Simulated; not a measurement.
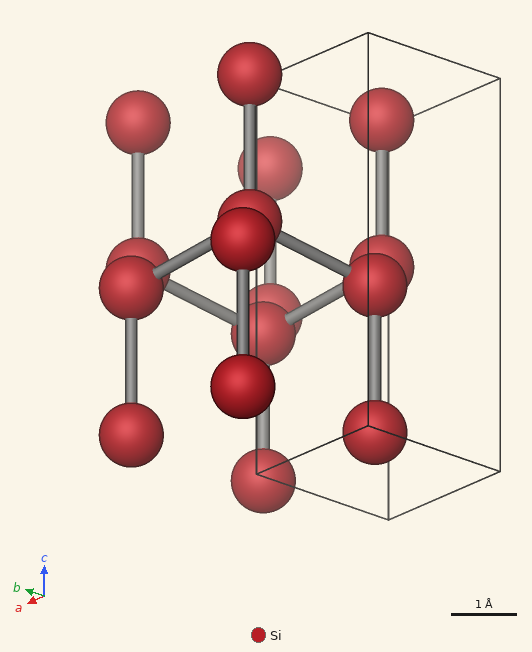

Reference structure: a crystal of Si (set up in P6_3/mmc). The picture is a ball-and-stick view of the cell of the calculation, repeated 2 × 2 × 1 with one cell outlined, seen from a free direction.

Method: DFT LDA, scalar-relativistic, plane waves, PAW. (plane-wave cutoff 420 eV; k-point mesh 12 × 12 × 6; occupations gaussian; no spin polarisation) Smearing widths differ between the runs.

Now this is done to it. Every silicon atom is replaced by aluminium, which gives Al. Cell and atoms are relaxed again (to zero pressure within 0.1 GPa, forces under 0.01 eV/Å).

> What is the effect?

The volume per atom goes from 19.68 to 23.48 Å³. Cell: a = b 3.802 → 4.473 Å (+17.7 %), c 6.289 → 5.420 Å (−13.8 %). Volume +19.3 %. The space group (tolerance 0.01 Å) goes from P6_3/mmc (No. 194) to P6/mmm (No. 191).

The changed structure in the same view:

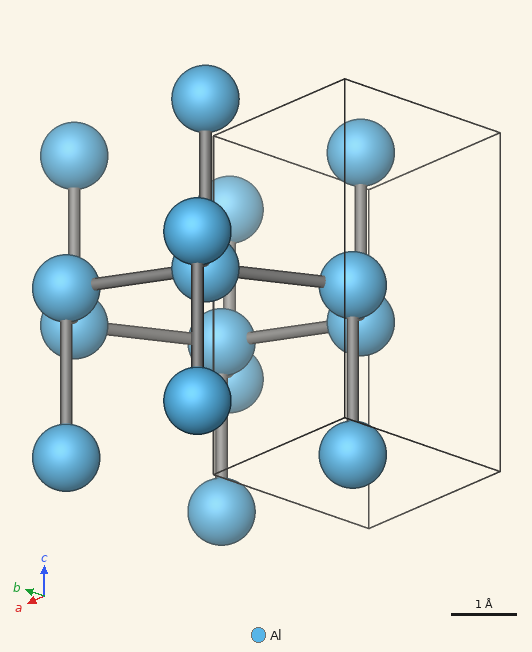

Time and hardware: of two of the runs behind this (LDA cell relaxation; inputs of 4 atoms), the shorter took 36 s of wall time and the longer 93 s, on one thread of Arm Neoverse N1 or Intel Xeon at 2.5 GHz (Skylake/Cascade Lake). The hosts were shared, and the program was a development build.
